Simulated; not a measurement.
Given this structure:

Space group Pm (No. 6). a = 5.676 Å, b = 8.027 Å, c = 28.080 Å, α = 90.00°, β = 90.00°, γ = 90.00°
```json
{"atom": "Ga", "site": "2c", "symmetry": "1", "x": "0.5000", "y": "0.7500", "z": "0.6437"}
{"atom": "As", "site": "1b", "symmetry": "m", "x": "0.7500", "y": "0.5000", "z": "0.6437"}
{"atom": "As", "site": "1a", "symmetry": "m", "x": "0.7500", "y": "0.0000", "z": "0.6437"}
{"atom": "Ga", "site": "1b", "symmetry": "m", "x": "0.0000", "y": "0.5000", "z": "0.5722"}
{"atom": "Ga", "site": "1a", "symmetry": "m", "x": "0.0000", "y": "0.0000", "z": "0.5722"}
{"atom": "As", "site": "2c", "symmetry": "1", "x": "0.2500", "y": "0.2500", "z": "0.5722"}
{"atom": "Ga", "site": "2c", "symmetry": "1", "x": "0.5012", "y": "0.2494", "z": "0.5017"}
{"atom": "As", "site": "1a", "symmetry": "m", "x": "0.7516", "y": "0.0000", "z": "0.5009"}
{"atom": "As", "site": "1b", "symmetry": "m", "x": "0.7507", "y": "0.5000", "z": "0.5006"}
{"atom": "Ga", "site": "1a", "symmetry": "m", "x": "0.9799", "y": "0.0000", "z": "0.4260"}
{"atom": "Ga", "site": "1b", "symmetry": "m", "x": "0.9952", "y": "0.5000", "z": "0.4277"}
{"atom": "As", "site": "2c", "symmetry": "1", "x": "0.2359", "y": "0.7531", "z": "0.4325"}
{"atom": "H", "site": "2c", "symmetry": "1", "x": "0.3384", "y": "0.7500", "z": "0.6892"}
{"atom": "H", "site": "1b", "symmetry": "m", "x": "0.9096", "y": "0.5000", "z": "0.6870"}
{"atom": "H", "site": "1a", "symmetry": "m", "x": "0.9090", "y": "0.0000", "z": "0.6871"}
{"atom": "H", "site": "1a", "symmetry": "m", "x": "0.8184", "y": "0.0000", "z": "0.3810"}
{"atom": "H", "site": "1b", "symmetry": "m", "x": "0.8318", "y": "0.5000", "z": "0.3817"}
{"atom": "H", "site": "2c", "symmetry": "1", "x": "0.3883", "y": "0.7504", "z": "0.3880"}
{"atom": "Br", "site": "1b", "symmetry": "m", "x": "0.4711", "y": "0.5000", "z": "0.3108"}
{"atom": "H", "site": "1b", "symmetry": "m", "x": "0.6599", "y": "0.5000", "z": "0.3474"}
```

**Say what kind of structure these coordinates give.**

Chemical formula Ga8As8H9Br. The cell comprises 1 formula unit: 8 Ga, 8 As, 9 H, 1 Br. The neighbours of Br is one H at 1.49 Å. Within bonding distance, the neighbour counts come to Ga 4, As 4 and H 1.

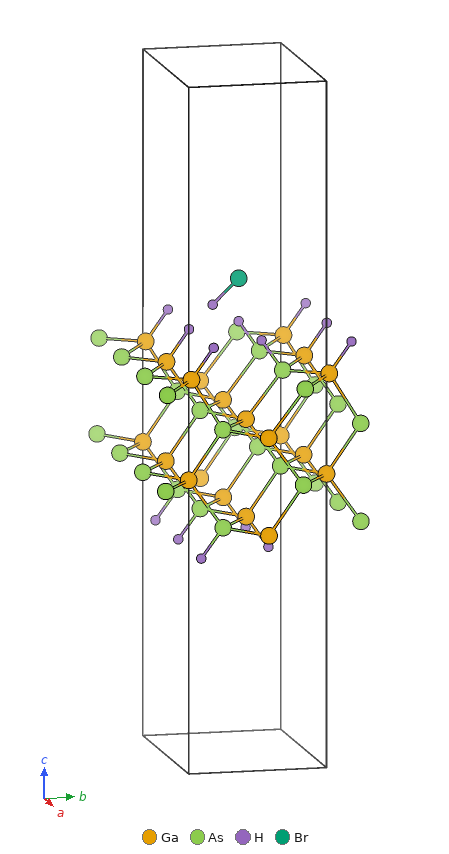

Ball-and-stick drawing of the structure, looking slightly off an axis. The simulation cell is drawn as a box. Atoms just outside the outline that bond to atoms inside are added. Colours: gallium orange, arsenic green, hydrogen purple, bromine teal.

Origin of the cell: a structure as deposited in the Crystallography Open Database, from which, or from its relaxed cell, a slab was cut and an adsorbate added. The atoms were relaxed in a fixed cell with the program, DFT PBE+D3(BJ), scalar-relativistic, plane waves, PAW, but for eight held in place.

The PBE+D3(BJ) relaxation behind this (26 atoms in its input) took 3.9 min on 4 threads of Intel Xeon 6975P-C (Granite Rapids), with a peak memory of 3 GiB. The command was `dft run input.yaml --threads 4 --pin off --max-ram 10240MiB --backend cpu --events-out ev --progress --plain --runs-dir out`. The host was shared with other jobs. The program was a development build.
